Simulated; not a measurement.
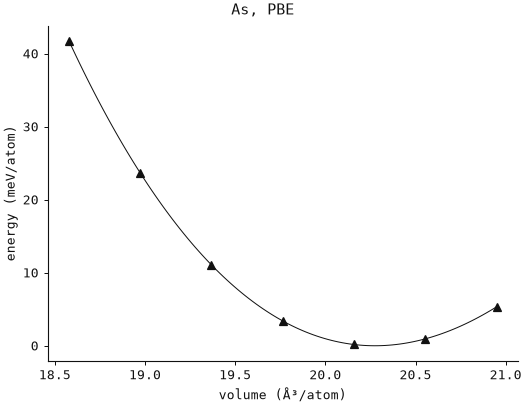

The figure shows the energy against volume for As, space group Pm-3m (No. 221).

The given structure:
```yaml
crystal:
  lattice:
    - [2.70368, 0.00000, 0.00000]
    - [0.00000, 2.70368, 0.00000]
    - [0.00000, 0.00000, 2.70368]
  atoms:
    - { symbol: As, position: [0.50000, 0.50000, 0.50000] }
```

How it was computed, with an electronic-structure code: all-electron LAPW DFT, no spin polarisation; energies at scaled volumes of the given cell, shape and fractions fixed, counted from the fit's minimum, third-order Birch-Murnaghan fit. Level: PBE.

- k mesh: 10×10×10
- occupations: Fermi–Dirac
- smearing width: 0.05 eV
- potentials: all electron LAPW, scalar relativistic
- program settings: basis error eV/atom 0.0005

From this curve and the settings, what does the calculation give for the pressure at the same points?

The pressure falls from 8.54 GPa at volume 18.58 Å³/atom to −2.46 GPa at 20.95 Å³/atom, and changes sign near 20.28 Å³/atom.

```
volume (Å³/atom)  pressure (GPa)
           18.58            8.54
           18.97            6.17
           19.37            4.07
           19.76            2.18
           20.16            0.47
           20.55           -1.07
           20.95           -2.46
```

Cost: the PBE equation of state behind this took 24 s on one thread of AMD EPYC 7R13 (Zen 3). The host was shared, so the time is rough. The program was a development build.
